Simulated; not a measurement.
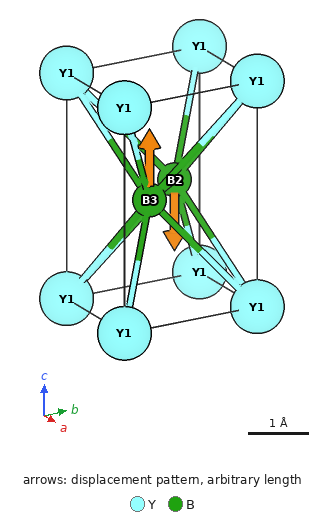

One vibrational mode of crystalline YB$_{2}$ at the zone centre. Displacements are drawn as orange arrows; their common scale and sign are arbitrary. The picture is a ball-and-stick view of the cell of the calculation, seen slightly off an axis.

Method: DFT PBE, scalar-relativistic, plane waves, PAW.

Input
```yaml
crystal:
  lattice:
    - [3.2926690356, 0.0, 0.0]
    - [-1.6463345178, 2.851535031, 0.0]
    - [0.0, 0.0, 3.8652598328]
  atoms:
    - { symbol: "Y", position: [0.0, 0.0, 0.0] }
    - { symbol: B, position: [0.3333333333, 0.6666666667, 0.5] }
    - { symbol: B, position: [0.6666666667, 0.3333333333, 0.5] }
basis:
  ecutwfc: 420
kpoints:
  mp_grid: { grid: [12, 12, 12] }
hamiltonian:
  xc: pbe
scf:
  occupations: { method: fermi_dirac, width: 0.15 }
output:
  eigenvalues: true
phonons:
  method: dfpt
  eigenvectors: true
  qmesh: [3, 3, 2]
  temperatures: { t_max: 1000, t_step: 100 }
  qpath:
    path:
      - [[0.0, 0.0, 0.0], [0.5, 0.0, 0.0], [0.33333333, 0.33333333, 0.0], [0.0, 0.0, 0.0], [0.0, 0.0, 0.5], [0.5, 0.0, 0.5], [0.33333333, 0.33333333, 0.5], [0.0, 0.0, 0.5]]
      - [[0.5, 0.0, 0.5], [0.5, 0.0, 0.0]]
      - [[0.33333333, 0.33333333, 0.5], [0.33333333, 0.33333333, 0.0]]
    npoints: 8
```

Command:
```bash
dft run input.yaml --threads 2 --pin off --max-ram 6144MiB --backend cpu --events-out ev --progress --plain --runs-dir out
```

The frequencies depend somewhat on the k-mesh and the smearing.

Question: Give the symmetry, activity and frequency of this mode.

Answer: This is the B₁g mode at 72.7 meV, optical level 3 of 4, counted from below, silent by symmetry (neither infrared- nor Raman-active). The Y atoms stay at rest; all motion is along c; atoms of one kind move against one another, with no net shift of their sublattice.

The PBE phonon run behind this took 3.8 min of wall time on 2 threads of Intel Xeon Platinum 8259CL (Skylake/Cascade Lake), with a peak memory of 0.98 GiB. The host was shared, and the program was a development build.
